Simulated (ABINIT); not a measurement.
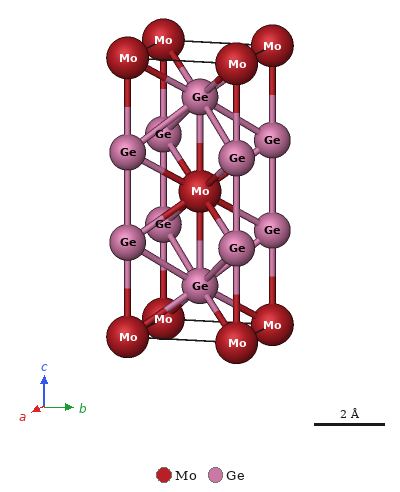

Fig. 1: The input geometry (ball-and-stick view of the cell 2 times as large as that of the calculation, set on its symmetry axes, seen slightly off an axis). An atom can appear more than once, as a periodic image.

## Ge2Mo: geometry relaxation (part 1 of 4)

System: Ge2Mo (I4/mmm, 3 atoms in the cell).
Method: Kohn-Sham DFT of a periodic cell, LDA, PseudoDojo NC SR LDA v0.4.1 standard, no spin polarisation (ABINIT 10.8.3).

The structure derives from a Materials Project entry.

### What the program printed
```
.Version 10.8.3 of ABINIT
 Symmetries : space group I4/m m m (#139); Bravais tI (body-center tetrag.)
================================================================================
 Values of the parameters that define the memory need of the present run
     intxc =       0    ionmov =       2      iscf =       7    lmnmax =       6
     lnmax =       6     mgfft =      60  mpssoang =       3    mqgrid =    3001
     natom =       3  nloc_mem =       1    nspden =       1   nspinor =       1
    nsppol =       1      nsym =      16    n1xccc =    2501    ntypat =       2
    occopt =       3   xclevel =       1
       mpw =        4663          nfft =      216000          nkpt =          59
================================================================================
================================================================================

--------------------------------------------------------------------------------
------------- Echo of variables that govern the present computation ------------
--------------------------------------------------------------------------------
 -outvars: echo values of preprocessed input variables --------
            acell      1.0000000000E+00  1.0000000000E+00  1.0000000000E+00 Bohr
              amu      9.59400000E+01  7.26100000E+01
          chkprim           0
      chksymtnons           0
          dilatmx      1.08000000E+00
             ecut      4.00000000E+01 Hartree
           ecutsm      5.00000000E-01 Hartree
           ionmov           2
                       outvar_i_n : Printing only first  50 k-points.
              ixc           7
                       outvar_i_n : Printing only first  50 k-points.
         kptrlatt        8    0    0      0    8    0      0    0    8
          kptrlen      5.01940425E+01
            natom           3
            nband          26
            ngfft          60      60      60
             nkpt          59
            nstep          80
             nsym          16
            ntime          50
           ntypat           2
                       prtocc : prtvol=0, do not print more k-points.
           occopt           3
          optcell           2
           prtden           0
        prtebands           0
           prteig           0
            prtwf           0
            rprim     -3.1371276582E+00  3.1371276582E+00  7.7350074415E+00
                       3.1371276582E+00 -3.1371276582E+00  7.7350074415E+00
                       3.1371276582E+00  3.1371276582E+00 -7.7350074415E+00
          spgroup         139
           tolmxf      2.00000000E-05
           tolsym      1.00000000E-06
           tolvrs      1.00000000E-12
           tsmear      1.83747000E-03 Hartree
            typat      1  2  2
                       outvars : Printing only first  50 k-points.
           xangst      0.0000000000E+00  0.0000000000E+00  0.0000000000E+00
                       5.8186724465E-18 -4.3580320675E-17  2.7696625967E+00
                      -8.6972400172E-17  1.3120750586E-17  5.4167167261E+00
            xcart      0.0000000000E+00  0.0000000000E+00  0.0000000000E+00
                       1.0995697340E-17 -8.2354870555E-17  5.2339037690E+00
                      -1.6435401684E-16  2.4794625175E-17  1.0236111114E+01
             xred      0.0000000000E+00  0.0000000000E+00  0.0000000000E+00
                       3.3832571000E-01  3.3832571000E-01 -1.1373329521E-17
                       6.6167429000E-01  6.6167429000E-01 -2.2243180206E-17
            znucl       42.00000   32.00000

================================================================================

 chkinp: Checking input parameters for consistency.

================================================================================
== DATASET  1 ==================================================================

--- !DatasetInfo
iteration_state: {dtset: 1, }
dimensions: {natom: 3, nkpt: 59, mband: 26, nsppol: 1, nspinor: 1, nspden: 1, mpw: 4663, }
cutoff_energies: {ecut:  40.0, pawecutdg:  -1.0, }
electrons: {nelect:   4.20000000E+01, charge:   0.00000000E+00, occopt:   3.00000000E+00, tsmear:   1.83747000E-03, }
meta: {optdriver: 0, ionmov: 2, optcell: 2, iscf: 7, paral_kgb: 0, }
...

 Exchange-correlation functional for the present dataset will be:
  LDA: Perdew-Wang 92 LSD fit to Ceperley-Alder data - ixc=7
  J.P.Perdew and Y.Wang, PRB 45, 13244 (1992)

 Real(R)+Recip(G) space primitive vectors, cartesian coordinates (Bohr,Bohr^-1):
 R(1)= -3.1371277  3.1371277  7.7350074  G(1)=  0.0000000  0.1593815  0.0646412
 R(2)=  3.1371277 -3.1371277  7.7350074  G(2)=  0.1593815  0.0000000  0.0646412
 R(3)=  3.1371277  3.1371277 -7.7350074  G(3)=  0.1593815  0.1593815  0.0000000
 Unit cell volume ucvol=  3.0449847E+02 bohr^3
 Angles (23,13,12)=  1.38803514E+02  1.38803514E+02  5.96745809E+01 degrees

 getcut: wavevector=  0.0000  0.0000  0.0000  ngfft=  60  60  60
         ecut(hartree)=     46.656   => boxcut(ratio)=   2.18951

--- Pseudopotential description ------------------------------------------------
- pspini: atom type   1  psp file is ./Mo.upf
  42.00000  14.00000  180309                  znucl, zion, pspdat
12 -1012 2 -1 1602                            pspcod,pspxc,lmax,lloc,mmax
     nproj     2     2     2

- pspini: atom type   2  psp file is ./Ge.upf
  32.00000  14.00000  201201                  znucl, zion, pspdat
12 -1012 2 -1 1524                            pspcod,pspxc,lmax,lloc,mmax
     nproj     2     2     2

   3.21147335E+03                                ecore*ucvol(ha*bohr**3)
--------------------------------------------------------------------------------

================================================================================

=== [ionmov= 2] Broyden-Fletcher-Goldfarb-Shanno method (forces)
================================================================================

--- Iteration: ( 1/50) Internal Cycle: (1/1)
--------------------------------------------------------------------------------

---SELF-CONSISTENT-FIELD CONVERGENCE--------------------------------------------

--- !BeginCycle
iteration_state: {dtset: 1, itime: 1, icycle: 1, }
solver: {iscf: 7, nstep: 80, nline: 4, wfoptalg: 0, }
tolerances: {tolvrs: 1.00E-12, }
...

     iter   Etot(hartree)      deltaE(h)  residm     vres2
 ETOT  1  -247.40284499539    -2.474E+02 8.225E-01 1.163E+03
 ETOT  2  -248.65944939898    -1.257E+00 7.196E-02 4.135E+03
 ETOT  3  -248.86476938154    -2.053E-01 2.199E-02 7.015E+00
 ETOT  4  -248.86531907342    -5.497E-04 1.164E-02 4.690E-01
 ETOT  5  -248.86534661873    -2.755E-05 6.730E-03 2.320E-02
 ETOT  6  -248.86534825499    -1.636E-06 6.683E-03 3.221E-03
 ETOT  7  -248.86534842793    -1.729E-07 2.304E-03 4.890E-06
 ETOT  8  -248.86534842829    -3.619E-10 2.398E-03 2.850E-08
 ETOT  9  -248.86534842829    -4.235E-12 2.012E-03 1.955E-08
 ETOT 10  -248.86534842830    -6.253E-12 1.332E-03 1.982E-11
 ETOT 11  -248.86534842828     1.575E-11 8.747E-04 2.707E-13

 At SCF step   11       vres2   =  2.71E-13 < tolvrs=  1.00E-12 =>converged.

 Cartesian components of stress tensor (hartree/bohr^3)
  sigma(1 1)=  2.12411649E-04  sigma(3 2)=  0.00000000E+00
  sigma(2 2)=  2.12411649E-04  sigma(3 1)=  0.00000000E+00
  sigma(3 3)=  1.71080613E-04  sigma(2 1)=  0.00000000E+00

--- !ResultsGS
iteration_state: {dtset: 1, itime: 1, icycle: 1, }
comment   : Summary of ground state results
lattice_vectors:
- [ -3.1371277,   3.1371277,   7.7350074, ]
- [  3.1371277,  -3.1371277,   7.7350074, ]
- [  3.1371277,   3.1371277,  -7.7350074, ]
lattice_lengths: [   8.91703,    8.91703,    8.91703, ]
lattice_angles: [138.804, 138.804,  59.675, ] # degrees, (23, 13, 12)
lattice_volume:   3.0449847E+02
convergence: {deltae:  1.575E-11, res2:  2.707E-13, residm:  8.747E-04, diffor: null, }
etotal    :  -2.48865348E+02
entropy   :   0.00000000E+00
fermie    :   4.00638672E-01
cartesian_stress_tensor: # hartree/bohr^3
- [  2.12411649E-04,   0.00000000E+00,   0.00000000E+00, ]
- [  0.00000000E+00,   2.12411649E-04,   0.00000000E+00, ]
- [  0.00000000E+00,   0.00000000E+00,   1.71080613E-04, ]
pressure_GPa:  -5.8440E+00
xred      :
- [  0.0000E+00,   0.0000E+00,   0.0000E+00, Mo]
- [  3.3833E-01,   3.3833E-01,  -1.1373E-17, Ge]
- [  6.6167E-01,   6.6167E-01,  -2.2243E-17, Ge]
cartesian_forces: # hartree/bohr
- [  9.94038889E-21,   4.60804613E-20,  -3.61400724E-20, ]
- [ -1.32016411E-19,  -9.58763383E-20,   6.88085124E-04, ]
- [  1.22076022E-19,   4.97958770E-20,  -6.88085124E-04, ]
force_length_stats: {min:   5.93997061E-20, max:   6.88085124E-04, mean:   4.58723416E-04, }
...

 Integrated electronic density in atomic spheres:
 ------------------------------------------------
 Atom  Sphere_radius  Integrated_density
    1        2.00000         10.57014686
    2        2.00000         11.57938887
    3        2.00000         11.57938887

---OUTPUT-----------------------------------------------------------------------

 Cartesian coordinates (xcart) [bohr]
  0.00000000000000E+00  0.00000000000000E+00  0.00000000000000E+00
  1.09956973403313E-17 -8.23548705552542E-17  5.23390376900154E+00
 -1.64354016838841E-16  2.47946251746036E-17  1.02361111139985E+01
 Reduced coordinates (xred)
  0.00000000000000E+00  0.00000000000000E+00  0.00000000000000E+00
  3.38325710000000E-01  3.38325710000000E-01 -1.13733295214175E-17
  6.61674290000000E-01  6.61674290000000E-01 -2.22431802064938E-17
 Cartesian forces (fcart) [Ha/bohr]; max,rms= 6.88085E-04 3.24366E-04 (free atoms)
  9.94038888951893E-21  4.60804613057024E-20 -3.61400724161835E-20
 -1.32016410758832E-19 -9.58763383426487E-20  6.88085124448597E-04
  1.22076021869313E-19  4.97958770369463E-20 -6.88085124448596E-04
 Gradient of E wrt nuclear positions in reduced coordinates (gred)
  1.66167708329368E-19  3.92919749821688E-19 -4.55288287658836E-19
 -5.32234355799535E-03 -5.32234355799535E-03  5.32234355799535E-03
  5.32234355799535E-03  5.32234355799535E-03 -5.32234355799535E-03
 Scale of Primitive Cell (acell) [bohr]
  1.00000000000000E+00  1.00000000000000E+00  1.00000000000000E+00
 Real space primitive translations (rprimd) [bohr]
 -3.13712765820000E+00  3.13712765820000E+00  7.73500744150000E+00
  3.13712765820000E+00 -3.13712765820000E+00  7.73500744150000E+00
  3.13712765820000E+00  3.13712765820000E+00 -7.73500744150000E+00
 Unitary Cell Volume (ucvol) [Bohr^3]=  3.04498467006686E+02
 Angles (23,13,12)= [degrees]
  1.38803514252937E+02  1.38803514252937E+02  5.96745809142673E+01
 Lengths [Bohr]
  8.91703313932090E+00  8.91703313932090E+00  8.91703313932090E+00
 Stress tensor in cartesian coordinates (strten) [Ha/bohr^3]
  2.12411648997012E-04  0.00000000000000E+00  0.00000000000000E+00
  0.00000000000000E+00  2.12411648996963E-04  0.00000000000000E+00
  0.00000000000000E+00  0.00000000000000E+00  1.71080612685739E-04
 Total energy (etotal) [Ha]= -2.48865348428284E+02

--- Iteration: ( 2/50) Internal Cycle: (1/1)
--------------------------------------------------------------------------------

---SELF-CONSISTENT-FIELD CONVERGENCE--------------------------------------------

--- !BeginCycle
iteration_state: {dtset: 1, itime: 2, icycle: 1, }
solver: {iscf: 7, nstep: 80, nline: 4, wfoptalg: 0, }
tolerances: {tolvrs: 1.00E-12, }
...

     iter   Etot(hartree)      deltaE(h)  residm     vres2
 ETOT  1  -248.86203347770    -2.489E+02 1.394E+01 8.460E+01
 ETOT  2  -248.86561434199    -3.581E-03 2.492E-01 8.428E+00
 ETOT  3  -248.86538094131     2.334E-04 2.053E-02 1.634E+01
 ETOT  4  -248.86615167895    -7.707E-04 5.724E-03 7.836E-02
 ETOT  5  -248.86615617875    -4.500E-06 2.322E-02 2.089E-03
 ETOT  6  -248.86615630350    -1.248E-07 5.022E-04 1.216E-04
 ETOT  7  -248.86615631019    -6.685E-09 6.928E-04 5.274E-07
 ETOT  8  -248.86615631024    -4.772E-11 9.938E-05 6.720E-09
 ETOT  9  -248.86615631023     4.860E-12 1.125E-04 6.069E-12
 ETOT 10  -248.86615631025    -2.146E-11 3.992E-05 8.616E-14

 At SCF step   10       vres2   =  8.62E-14 < tolvrs=  1.00E-12 =>converged.

 Cartesian components of stress tensor (hartree/bohr^3)
  sigma(1 1)=  1.06835817E-04  sigma(3 2)=  0.00000000E+00
  sigma(2 2)=  1.06835817E-04  sigma(3 1)=  0.00000000E+00
  sigma(3 3)=  6.95718071E-05  sigma(2 1)=  0.00000000E+00

--- !ResultsGS
iteration_state: {dtset: 1, itime: 2, icycle: 1, }
comment   : Summary of ground state results
lattice_vectors:
- [ -3.1171368,   3.1171368,   7.6953081, ]
- [  3.1171368,  -3.1171368,   7.6953081, ]
- [  3.1171368,   3.1171368,  -7.6953081, ]
lattice_lengths: [   8.86853,    8.86853,    8.86853, ]
lattice_angles: [138.844, 138.844,  59.613, ] # degrees, (23, 13, 12)
lattice_volume:   2.9908713E+02
convergence: {deltae: -2.146E-11, res2:  8.616E-14, residm:  3.992E-05, diffor: null, }
etotal    :  -2.48866156E+02
entropy   :   0.00000000E+00
fermie    :   4.10514539E-01
cartesian_stress_tensor: # hartree/bohr^3
- [  1.06835817E-04,   0.00000000E+00,   0.00000000E+00, ]
- [  0.00000000E+00,   1.06835817E-04,   0.00000000E+00, ]
- [  0.00000000E+00,   0.00000000E+00,   6.95718071E-05, ]
pressure_GPa:  -2.7778E+00
xred      :
- [ -5.9604E-21,  -1.9065E-20,  -1.3104E-20, Mo]
- [  3.3837E-01,   3.3837E-01,  -1.1415E-17, Ge]
- [  6.6163E-01,   6.6163E-01,  -2.2245E-17, Ge]
cartesian_forces: # hartree/bohr
- [ -2.31879926E-20,   1.29520798E-20,   1.80700362E-20, ]
- [ -8.46451440E-20,  -4.85050716E-20,  -4.03661779E-04, ]
- [  1.07833137E-19,   3.55529918E-20,   4.03661779E-04, ]
force_length_stats: {min:   3.21242211E-20, max:   4.03661779E-04, mean:   2.69107853E-04, }
...

 Integrated electronic density in atomic spheres:
 ------------------------------------------------
 Atom  Sphere_radius  Integrated_density
    1        2.00000         10.58849705
    2        2.00000         11.59209856
    3        2.00000         11.59209856

---OUTPUT-----------------------------------------------------------------------
```

Timing: the LDA cell relaxation behind this (3 atoms in its input) needed 14 min of wall time on 4 MPI ranks of Arm Neoverse V2. Launch command: `mpirun --bind-to none -np 4 abinit run.abi > log 2>&1`. The host was shared with other jobs, which can slow a run.
